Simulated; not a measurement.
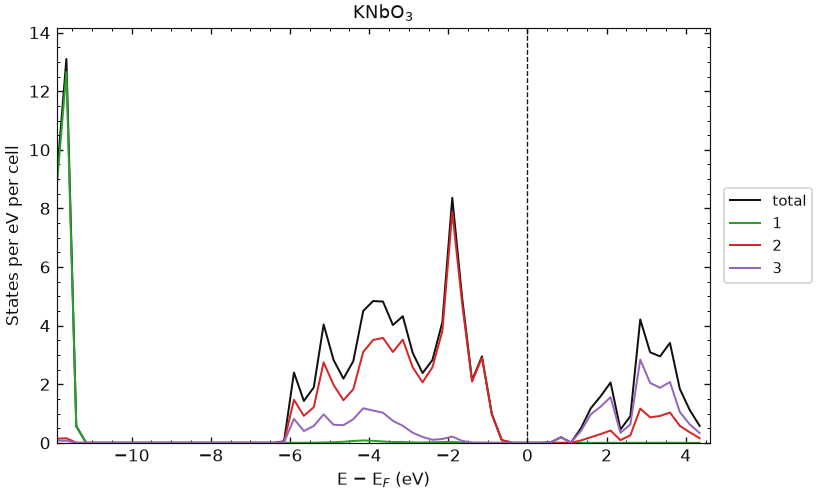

Density of states. Energies are counted from the Fermi level. The partial curves are projected on Löwdin-orthogonalised atomic shells.

Structure: KNbO3, space group P4mm, 5 atoms in the cell, a database entry, rescaled.

Computed with an electronic-structure code: DFT with PBE, PAW plane waves, spin-orbit coupling, 6×6×6 k mesh, Gaussian smearing of 0.11 eV.

**The numbered curves are projections. Which is which? The candidates: K 3p, Nb 4d, O 2p.**

1 is K 3p; 2 is O 2p; 3 is Nb 4d.

**Metal or insulator, going by the density of states?**

There is a gap; over the k points computed it is 1.54 eV.

Some starting moments didn't survive the run.

The run behind this (5 atoms in its input) took 40 s on 2 threads (processor not recorded). The program was a development build.
